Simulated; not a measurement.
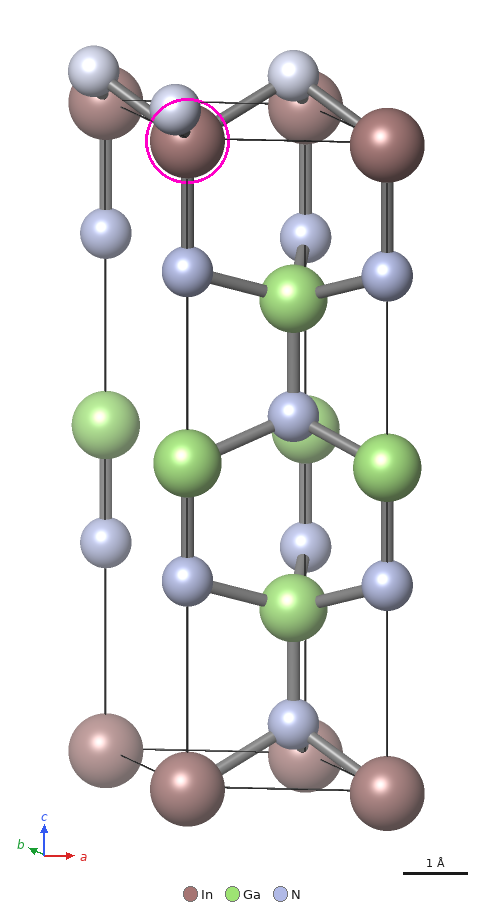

We look at a ball-and-stick model of the crystal slightly off an axis. One conventional unit cell is outlined, and atoms on its boundary appear in each equivalent place. The neighbours of the ringed atom that lie outside the box are added in fainter colours.

What composition does the cell have?

InGa₃N₄. The cell holds 1 In, 3 Ga, 4 N, counting shared atoms by their share.

Which atom does the ring mark, and what are its neighbours?

It is the only indium atom in the cell, bonded to four N in a distorted tetrahedral arrangement at about 2.0 to 2.1 Å.

What are the crystal system and the lattice centring?

Primitive hexagonal lattice; the crystal system is trigonal.

What is the Hermann-Mauguin symbol of the space group?

P3m1 (No. 156).

What lies around Ga?

Four N in a tetrahedral arrangement at about 1.9 Å.

How far does the bonding extend?

The bonds build a three-dimensional framework.

Starting structure: a structure listed in the Materials Project. It was relaxed at fixed volume with DFT r2SCAN, scalar-relativistic, plane waves, PAW.

At this level of theory the run's own cell isn't at rest (compressed, at 20 GPa), so its distances can differ from those at equilibrium, the more so the softer the solid.

The r2SCAN fixed-volume relaxation behind this (8 atoms in its input) needed 45 s on 2 threads of Intel Xeon 6975P-C (Granite Rapids), with a peak memory of 0.74 GiB. Launch command: `dft run input.yaml --threads 2 --pin off --max-ram 5120MiB --backend cpu --events-out ev --progress --plain --runs-dir out`. The host was shared, so the time is rough. The program was a development build.
